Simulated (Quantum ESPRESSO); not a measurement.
Single-point calculation of HfO$_{2}$ (part 2 of 2)

Continued. System: HfO$_{2}$ (Pca2₁, 12 atoms in the cell). Method: Kohn-Sham DFT of a periodic cell, PBEsol, GBRV 1.5 PBEsol, no spin polarisation (Quantum ESPRESSO 7.5); cutoff 612.26 eV, 4×5×4 k-mesh, fermi-dirac of 0.05 eV. The structure derives from a Materials Project entry. The volume is scaled by 0.98.

Geometry of the input (Å; fractional positions):
```
5.1844  0.0000  0.0000
0.0000  4.9712  0.0000
0.0000  0.0000  4.9989
Hf 0.9670  0.7325  0.7414
Hf 0.5330  0.7325  0.2414
Hf 0.4670  0.2675  0.7414
Hf 0.0330  0.2675  0.2414
O  0.6321  0.9286  0.8793
O  0.8679  0.9286  0.3793
O  0.2339  0.5399  0.4923
O  0.2661  0.5399  0.9923
O  0.7661  0.4601  0.9923
O  0.7339  0.4601  0.4923
O  0.1321  0.0714  0.8793
O  0.3679  0.0714  0.3793
```

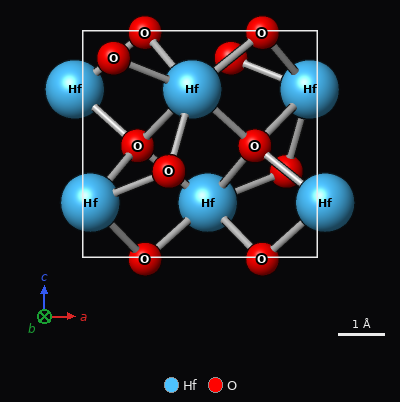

The structure as given in the input (ball-and-stick view of the cell of the calculation, along the b axis).

## Output, continued
```
   -48.2783 -48.2680 -48.2641 -48.2633 -17.3700 -17.3197 -17.2831 -17.2496
   -17.1793 -17.1183 -17.0677 -17.0282 -16.9742 -16.9661 -16.9571 -16.9143
    -5.6049  -4.7278  -4.7133  -4.5586  -4.5459  -4.2174  -3.9832  -3.9531
     6.4299   6.7913   7.1777   7.3017   7.4274   7.5740   7.7707   8.1588
     8.5317   8.7145   9.1598   9.1827   9.5691   9.7586   9.9959  10.0993
    10.4023  10.5440  10.6871  10.7596  11.0743  11.0919  11.6171  11.6741
    16.5532  16.7614  16.9091  17.2408  17.4613  18.2589  18.4564  18.6604
    18.6692  19.1625  19.4523  19.6436  20.1503  20.5622

          k = 0.0000 0.4172-0.5186 (  4448 PWs)   bands (ev):

   -48.2712 -48.2712 -48.2656 -48.2656 -17.3499 -17.3499 -17.2787 -17.2787
   -17.1652 -17.1652 -17.0504 -17.0504 -16.9506 -16.9506 -16.9217 -16.9217
    -5.1691  -5.1691  -4.6410  -4.6410  -4.3910  -4.3910  -3.9669  -3.9669
     6.8198   6.8198   7.3423   7.3423   7.7457   7.7457   7.9362   7.9362
     8.5841   8.5841   9.0531   9.0531   9.6263   9.6263  10.0572  10.0572
    10.3122  10.3122  10.6242  10.6242  10.8994  10.8994  11.5307  11.5307
    16.4577  16.4577  16.9398  16.9398  18.0592  18.0592  18.4127  18.4127
    18.7822  18.7822  19.5515  19.5515  20.4213  20.4213

          k = 0.2500 0.0000 0.0000 (  4429 PWs)   bands (ev):

   -48.2841 -48.2685 -48.2606 -48.2605 -17.4148 -17.3928 -17.3697 -17.1725
   -17.1329 -17.0570 -17.0557 -17.0256 -16.9983 -16.9502 -16.9196 -16.9005
    -6.1115  -4.8984  -4.5843  -4.5797  -4.2361  -4.0802  -3.9087  -3.8841
     6.3286   6.3622   6.7703   6.9488   7.4062   7.5489   7.9895   8.3370
     8.3599   9.0429   9.2936   9.4705   9.5124   9.6944   9.8844  10.0298
    10.2639  10.7715  10.8587  11.1100  11.2749  11.3104  11.5906  11.5977
    16.9856  17.1691  17.4179  17.6642  17.7812  17.9290  18.0245  18.3197
    18.7152  18.9455  19.1980  19.5242  19.5573  20.5222

          k = 0.2500 0.0000 0.2593 (  4414 PWs)   bands (ev):

   -48.2807 -48.2673 -48.2639 -48.2617 -17.3775 -17.3574 -17.3392 -17.2311
   -17.1071 -17.0946 -17.0657 -17.0328 -16.9883 -16.9784 -16.9370 -16.8987
    -5.8658  -4.8746  -4.6956  -4.6333  -4.1908  -4.1766  -3.9608  -3.9032
     6.5550   6.7573   6.8280   7.2360   7.4463   7.6903   8.0079   8.1473
     8.4201   8.5964   9.1407   9.2621   9.5974   9.7526   9.9256  10.0619
    10.3969  10.4090  10.4708  10.8611  11.1491  11.3698  11.5272  11.5306
    16.7683  17.2397  17.2597  17.6709  17.8762  17.9114  18.0905  18.2143
    19.0863  19.2045  19.4476  19.6037  19.6476  20.5024

          k = 0.2500 0.0000-0.5186 (  4434 PWs)   bands (ev):

   -48.2723 -48.2723 -48.2645 -48.2645 -17.3114 -17.3114 -17.2835 -17.2835
   -17.1626 -17.1626 -17.0520 -17.0520 -16.9654 -16.9654 -16.9385 -16.9385
    -5.2622  -5.2622  -4.7729  -4.7729  -4.1100  -4.1100  -4.0135  -4.0135
     6.9590   6.9590   7.3738   7.3738   7.4902   7.4902   8.2215   8.2215
     8.4071   8.4071   8.9363   8.9363   9.3550   9.3550  10.0267  10.0267
    10.2001  10.2001  10.5006  10.5006  11.4077  11.4077  11.4228  11.4228
    16.7423  16.7423  17.4184  17.4184  18.0515  18.0515  18.2666  18.2666
    19.2954  19.2954  19.4469  19.4469  20.4588  20.4588

          k = 0.2500 0.2086 0.0000 (  4424 PWs)   bands (ev):

   -48.2826 -48.2688 -48.2615 -48.2608 -17.3999 -17.3708 -17.3463 -17.1713
   -17.1544 -17.0682 -17.0519 -17.0350 -17.0081 -16.9774 -16.9182 -16.9015
    -5.9679  -4.9073  -4.5612  -4.5522  -4.2967  -4.0869  -4.0173  -3.8982
     6.3228   6.6531   6.8088   6.9139   7.3947   7.6704   8.0759   8.3345
     8.4258   8.7615   9.2079   9.2812   9.4622   9.8345   9.9504   9.9827
    10.3515  10.5910  10.7545  11.1452  11.2737  11.3314  11.4837  11.5993
    16.8791  17.0447  17.2827  17.3777  17.7081  18.0505  18.2110  18.3886
    18.6469  19.1387  19.2499  19.6092  19.8975  20.5217

          k = 0.2500 0.2086 0.2593 (  4433 PWs)   bands (ev):

   -48.2794 -48.2677 -48.2640 -48.2626 -17.3974 -17.3596 -17.3417 -17.2011
   -17.1416 -17.1077 -17.0585 -17.0131 -16.9962 -16.9721 -16.9160 -16.9080
    -5.7619  -4.9107  -4.7175  -4.6511  -4.2074  -4.1494  -4.0457  -3.8613
     6.5582   6.8174   7.0245   7.2556   7.4486   7.6698   8.0591   8.3274
     8.3647   8.5083   8.9098   9.2758   9.6816   9.8317   9.9554  10.0916
    10.1735  10.4717  10.6352  10.7603  11.0532  11.1969  11.4550  11.5648
    16.6284  17.1155  17.2296  17.3500  17.7012  17.9010  18.2162  18.3465
    18.7938  19.2160  19.5405  19.7543  19.9454  20.5139

          k = 0.2500 0.2086-0.5186 (  4450 PWs)   bands (ev):

   -48.2717 -48.2717 -48.2651 -48.2651 -17.3704 -17.3704 -17.2935 -17.2935
   -17.1388 -17.1388 -17.0096 -17.0096 -16.9590 -16.9590 -16.9404 -16.9404
    -5.2556  -5.2556  -4.8000  -4.8000  -4.1745  -4.1745  -3.9307  -3.9307
     6.9720   6.9720   7.2896   7.2896   7.6977   7.6977   8.1900   8.1900
     8.4429   8.4429   8.9097   8.9097   9.5031   9.5031   9.9292   9.9292
    10.2007  10.2007  10.5672  10.5672  11.1870  11.1870  11.4318  11.4318
    16.6135  16.6135  17.2768  17.2768  17.9563  17.9563  18.3018  18.3018
    18.9175  18.9175  19.6619  19.6619  20.4376  20.4378

          k = 0.2500 0.4172 0.0000 (  4438 PWs)   bands (ev):

   -48.2793 -48.2702 -48.2627 -48.2615 -17.3616 -17.3337 -17.2841 -17.2067
   -17.1676 -17.1527 -17.0514 -17.0268 -17.0090 -16.9593 -16.9582 -16.9138
    -5.6474  -4.9240  -4.6271  -4.5269  -4.4558  -4.1076  -4.0469  -3.9581
     6.4275   6.6656   7.0622   7.3726   7.4602   7.6387   7.9624   8.0994
     8.5623   8.8273   8.9472   9.1178   9.4344   9.5305   9.8915  10.1641
    10.3235  10.4582  10.9441  10.9910  11.1371  11.2570  11.4727  11.6658
    16.5463  16.8337  16.9402  17.4011  17.6279  18.0612  18.3286  18.5077
    18.7770  19.2120  19.6589  20.0435  20.1623  20.5637

          k = 0.2500 0.4172 0.2593 (  4437 PWs)   bands (ev):

   -48.2767 -48.2691 -48.2641 -48.2638 -17.4013 -17.3728 -17.3347 -17.2633
   -17.1318 -17.1038 -17.0208 -16.9965 -16.9808 -16.9606 -16.9318 -16.9228
    -5.5294  -4.9474  -4.8062  -4.7616  -4.2723  -4.0729  -4.0403  -3.8811
     6.6358   6.8851   7.2466   7.3876   7.4723   7.7222   8.0113   8.1940
     8.4086   8.7427   8.7888   9.2667   9.4541   9.7412   9.9472  10.2789
    10.3157  10.3542  10.5383  10.7153  10.9084  11.1477  11.3051  11.5725
    16.3998  16.7767  16.9113  17.3364  17.4900  17.9446  18.2392  18.4912
    18.8219  19.1848  19.3759  19.9039  20.4106  20.6257

          k = 0.2500 0.4172-0.5186 (  4434 PWs)   bands (ev):

   -48.2704 -48.2704 -48.2664 -48.2664 -17.4026 -17.4026 -17.3634 -17.3634
   -17.0678 -17.0678 -16.9981 -16.9981 -16.9507 -16.9507 -16.9257 -16.9257
    -5.2060  -5.2060  -4.9227  -4.9227  -4.1267  -4.1267  -3.9090  -3.9090
     7.0310   7.0310   7.3674   7.3674   7.6988   7.6988   7.9827   7.9827
     8.7621   8.7621   9.0515   9.0515   9.5475   9.5475   9.8942   9.8942
    10.1332  10.1332  10.5612  10.5612  10.9790  10.9790  11.3560  11.3560
    16.4423  16.4423  16.8954  16.8954  17.9739  17.9739  18.2725  18.2725
    18.7792  18.7792  19.5577  19.5577  20.4597  20.4597

          k =-0.5000 0.0000 0.0000 (  4400 PWs)   bands (ev):

   -48.2767 -48.2767 -48.2602 -48.2602 -17.2988 -17.2988 -17.2897 -17.2897
   -17.1674 -17.1674 -17.0431 -17.0431 -16.9617 -16.9617 -16.9467 -16.9467
    -5.4318  -5.4318  -4.5022  -4.5022  -4.1943  -4.1943  -4.0354  -4.0354
     6.6901   6.6901   7.1376   7.1376   7.6854   7.6854   7.8167   7.8167
     8.2731   8.2731   9.2385   9.2385   9.6792   9.6792  10.0059  10.0059
    10.2739  10.2739  11.1148  11.1148  11.1958  11.1958  11.4832  11.4832
    17.1574  17.1574  17.6078  17.6078  17.7465  17.7465  18.1233  18.1233
    19.0398  19.0398  19.5416  19.5416  20.1049  20.1049

          k =-0.5000 0.0000 0.2593 (  4408 PWs)   bands (ev):

   -48.2742 -48.2742 -48.2626 -48.2626 -17.3107 -17.3107 -17.2767 -17.2767
   -17.1713 -17.1713 -17.0377 -17.0377 -16.9859 -16.9859 -16.9297 -16.9297
    -5.2975  -5.2975  -4.6392  -4.6392  -4.1696  -4.1696  -4.0660  -4.0660
     6.9928   6.9928   7.2614   7.2614   7.7137   7.7137   7.9628   7.9628
     8.2629   8.2629   9.0664   9.0664   9.4291   9.4291  10.0098  10.0098
    10.3530  10.3530  10.7875  10.7875  11.0480  11.0480  11.3973  11.3973
    17.0609  17.0609  17.5269  17.5269  17.8611  17.8611  18.1622  18.1622
    19.1305  19.1305  19.4701  19.4701  20.3319  20.3320

          k =-0.5000 0.0000-0.5186 (  4444 PWs)   bands (ev):

   -48.2684 -48.2684 -48.2684 -48.2684 -17.2995 -17.2995 -17.2995 -17.2995
   -17.1129 -17.1129 -17.1129 -17.1129 -16.9460 -16.9460 -16.9460 -16.9460
    -4.9703  -4.9703  -4.9703  -4.9703  -4.1201  -4.1201  -4.1201  -4.1201
     7.3480   7.3480   7.3480   7.3480   8.0001   8.0001   8.0001   8.0001
     8.4951   8.4951   8.4951   8.4951   9.5298   9.5298   9.5298   9.5298
    10.4533  10.4533  10.4533  10.4533  11.1681  11.1681  11.1681  11.1681
    17.1513  17.1513  17.1513  17.1513  18.2216  18.2216  18.2216  18.2216
    19.2282  19.2282  19.2282  19.2282  20.5908  20.5908

          k =-0.5000 0.2086 0.0000 (  4410 PWs)   bands (ev):

   -48.2759 -48.2759 -48.2609 -48.2609 -17.3292 -17.3292 -17.2541 -17.2541
   -17.1904 -17.1904 -17.0276 -17.0276 -16.9671 -16.9671 -16.9415 -16.9415
    -5.3875  -5.3875  -4.5171  -4.5171  -4.2541  -4.2541  -4.0025  -4.0025
     6.6609   6.6609   7.2197   7.2197   7.6855   7.6855   8.0040   8.0040
     8.4120   8.4120   9.1416   9.1416   9.4306   9.4306   9.8957   9.8957
    10.4609  10.4609  10.9371  10.9371  11.2765  11.2765  11.4046  11.4046
    16.9116  16.9116  17.4647  17.4647  17.7040  17.7040  18.2995  18.2995
    18.9377  18.9377  19.7931  19.7931  20.3265  20.3266

          k =-0.5000 0.2086 0.2593 (  4418 PWs)   bands (ev):

   -48.2737 -48.2737 -48.2631 -48.2631 -17.3744 -17.3685 -17.2979 -17.2717
   -17.1390 -17.1349 -17.0280 -17.0024 -16.9722 -16.9678 -16.9320 -16.9315
    -5.3305  -5.2690  -4.7282  -4.7181  -4.1620  -4.1568  -4.0187  -3.9513
     6.9203   6.9541   7.3330   7.3770   7.5564   7.8361   8.0594   8.0805
     8.3428   8.4850   8.8262   8.8913   9.5613   9.6737   9.8532   9.9982
    10.3263  10.4099  10.5836  10.7124  10.9982  11.1007  11.1812  11.5193
    16.6851  17.1267  17.3417  17.3495  17.6612  17.7048  18.0605  18.4374
    18.9133  19.2173  19.4520  19.7015  20.4829  20.4968

          k =-0.5000 0.2086-0.5186 (  4448 PWs)   bands (ev):

   -48.2684 -48.2684 -48.2684 -48.2684 -17.3720 -17.3720 -17.3524 -17.3524
   -17.0590 -17.0590 -17.0371 -17.0371 -16.9453 -16.9453 -16.9449 -16.9449
    -5.0805  -5.0805  -5.0254  -5.0254  -4.0656  -4.0656  -4.0018  -4.0018
     7.2817   7.2817   7.4151   7.4151   7.8573   7.8573   7.9782   7.9782
     8.6272   8.6272   8.6854   8.6854   9.6318   9.6318   9.6725   9.6725
    10.2385  10.2385  10.3240  10.3240  11.0140  11.0140  11.3430  11.3430
    16.7863  16.7863  17.2321  17.2321  17.8706  17.8706  18.2146  18.2146
    18.9759  18.9759  19.4591  19.4591  20.6521  20.6522

          k =-0.5000 0.4172 0.0000 (  4412 PWs)   bands (ev):

   -48.2744 -48.2744 -48.2624 -48.2624 -17.3512 -17.3512 -17.2314 -17.2314
   -17.2051 -17.2051 -17.0171 -17.0171 -16.9881 -16.9881 -16.9208 -16.9208
    -5.3067  -5.3067  -4.5660  -4.5660  -4.3030  -4.3030  -3.9816  -3.9816
     6.7603   6.7603   7.2146   7.2146   7.5898   7.5898   8.4125   8.4125
     8.6836   8.6836   9.0063   9.0063   9.2601   9.2601   9.6586   9.6586
    10.3711  10.3711  10.8136  10.8136  11.2495  11.2495  11.4108  11.4108
    16.6720  16.6720  17.1466  17.1466  17.6658  17.6658  18.4394  18.4394
    18.9584  18.9584  19.9392  19.9392  20.6630  20.6630

          k =-0.5000 0.4172 0.2593 (  4438 PWs)   bands (ev):

   -48.2727 -48.2727 -48.2641 -48.2641 -17.4141 -17.4136 -17.3482 -17.3339
   -17.0741 -17.0737 -16.9990 -16.9886 -16.9622 -16.9562 -16.9256 -16.9251
    -5.3134  -5.2742  -4.8604  -4.8541  -4.0995  -4.0843  -3.9284  -3.9040
     6.9458   7.1310   7.1959   7.4400   7.5915   7.6880   8.0316   8.1797
     8.6147   8.6747   8.9471   9.0075   9.5440   9.5685   9.8185   9.8796
    10.3731  10.3811  10.4497  10.7192  10.8614  10.9679  11.2608  11.3229
    16.4682  16.6276  17.1814  17.2524  17.4637  17.4915  18.1645  18.4638
    18.8846  19.0182  19.5712  19.7599  20.6496  20.6546

          k =-0.5000 0.4172-0.5186 (  4416 PWs)   bands (ev):

   -48.2684 -48.2684 -48.2684 -48.2684 -17.4326 -17.4326 -17.4243 -17.4243
   -16.9858 -16.9858 -16.9767 -16.9767 -16.9405 -16.9405 -16.9402 -16.9402
    -5.1785  -5.1785  -5.1510  -5.1510  -3.9321  -3.9321  -3.8993  -3.8993
     7.3446   7.3446   7.3909   7.3909   7.7707   7.7707   7.8840   7.8840
     8.8519   8.8519   8.8553   8.8553   9.6620   9.6620   9.6801   9.6801
    10.2976  10.2976  10.3542  10.3542  10.9605  10.9605  11.1498  11.1498
    16.5548  16.5548  16.7737  16.7737  17.8489  17.8489  18.0196  18.0196
    18.9962  18.9962  19.2944  19.2944  20.8701  20.8703

     the Fermi energy is    14.7930 ev

!    total energy              =    -893.96428554 Ry
     estimated scf accuracy    <          4.8E-10 Ry
     smearing contrib. (-TS)   =      -0.00000000 Ry
     internal energy E=F+TS    =    -893.96428554 Ry

     The total energy is F=E-TS. E is the sum of the following terms:
     one-electron contribution =    -103.90618212 Ry
     hartree contribution      =     111.33970405 Ry
     xc contribution           =    -359.90357021 Ry
     ewald contribution        =    -541.49423727 Ry

     convergence has been achieved in  10 iterations

     negative rho (up, down):  4.615E-01 0.000E+00

     Forces acting on atoms (cartesian axes, Ry/au):

     atom    1 type  1   force =     0.00046666   -0.00466595    0.00316227
     atom    2 type  1   force =    -0.00046666   -0.00466595    0.00316227
     atom    3 type  1   force =     0.00046666    0.00466595    0.00316227
     atom    4 type  1   force =    -0.00046666    0.00466595    0.00316227
     atom    5 type  2   force =    -0.00002575   -0.00308553    0.00044291
     atom    6 type  2   force =     0.00002575   -0.00308553    0.00044291
     atom    7 type  2   force =     0.00241962    0.00221700   -0.00360518
     atom    8 type  2   force =    -0.00241962    0.00221700   -0.00360518
     atom    9 type  2   force =    -0.00241962   -0.00221700   -0.00360518
     atom   10 type  2   force =     0.00241962   -0.00221700   -0.00360518
     atom   11 type  2   force =    -0.00002575    0.00308553    0.00044291
     atom   12 type  2   force =     0.00002575    0.00308553    0.00044291

     Total force =     0.016183     Total SCF correction =     0.000018

     Computing stress (Cartesian axis) and pressure

     negative rho (up, down):  4.615E-01 0.000E+00
          total   stress  (Ry/bohr**3)                   (kbar)     P=       54.65
   0.00036664   0.00000000   0.00000000           53.93        0.00        0.00
   0.00000000   0.00040194   0.00000000            0.00       59.13        0.00
   0.00000000   0.00000000   0.00034597            0.00        0.00       50.89

=------------------------------------------------------------------------------=
   JOB DONE.
=------------------------------------------------------------------------------=
```

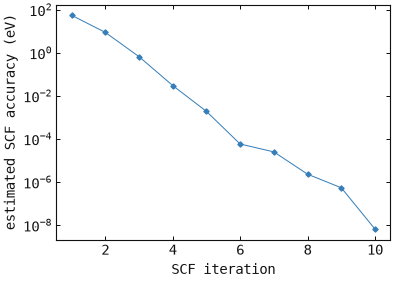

Convergence of the self-consistent field: estimated SCF accuracy against the iteration. The field takes 10 iterations in all.

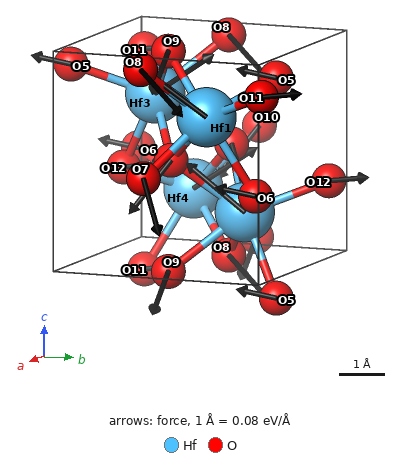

Forces on the atoms as black arrows (ball-and-stick view of the cell of the calculation, seen at an oblique angle; bonded neighbours outside the cell are drawn too; atoms are numbered from 1 in the order of the input). The largest act on all 4 Hf atoms (0.15 eV/Å); O7, O8, O9, O10 (0.13 eV/Å); O5, O6, O11, O12 (0.08 eV/Å). The geometry is not a stationary point of this energy.

## Results in brief

- outcome: converged
- space group (tolerance 0.01 Å): Pca2₁ (29)
- electrons treated: 96
- free energy: −12163.0037 eV
- Fermi energy: 14.793 eV
- gap on the k-point mesh: 4.51 eV
- pressure: 5.47 GPa
- largest force (length of the vector): 0.145 eV/Å
- wall time: 1.8 min (CPU time 3.6 min)
- peak memory: 0.98 GiB

## Notes

Notes on the run: negative rho. Spin–orbit coupling is left out, which matters for Hf. The cell is under a pressure of 5.5 GPa at this level, so it is not at its volume of zero pressure.

Hardware: 2 MPI ranks of Arm Neoverse V2. The host was shared with other jobs.
